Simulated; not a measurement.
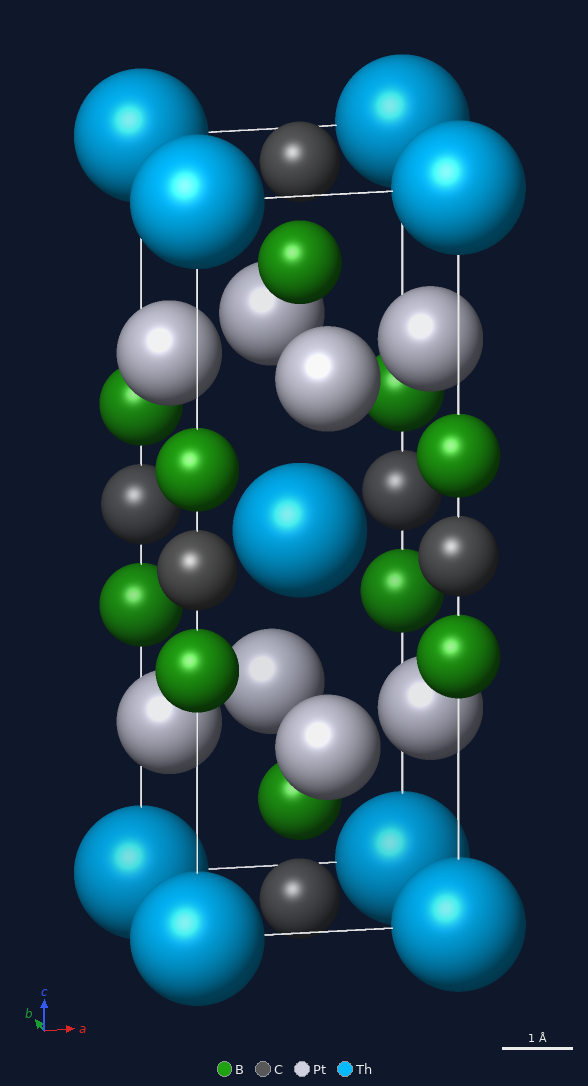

The crystal in a spheres-only representation, seen slightly off an axis. The parallelepiped is the conventional unit cell.

Q: Formula?

A: ThB$_{2}$Pt$_{2}$C. The cell holds 2 Th, 4 B, 4 Pt, 2 C, counting shared atoms by their share.

Q: Which of the Bravais lattices applies?

A: Body-centred tetragonal.

Q: State the space group and its number.

A: I4/mmm (No. 139), with B on 4e, C on 2b, Pt on 4d and Th on 2a.

The starting point was a structure listed in the Materials Project. It was relaxed at fixed volume with the program, DFT PBE, scalar-relativistic, plane waves, PAW.

The PBE fixed-volume relaxation behind this (6 atoms in its input) needed 3.7 s (wall time) on 8 threads of Arm Neoverse V2, with a peak memory of 0.59 GiB. The host was shared, and the program was a development build.
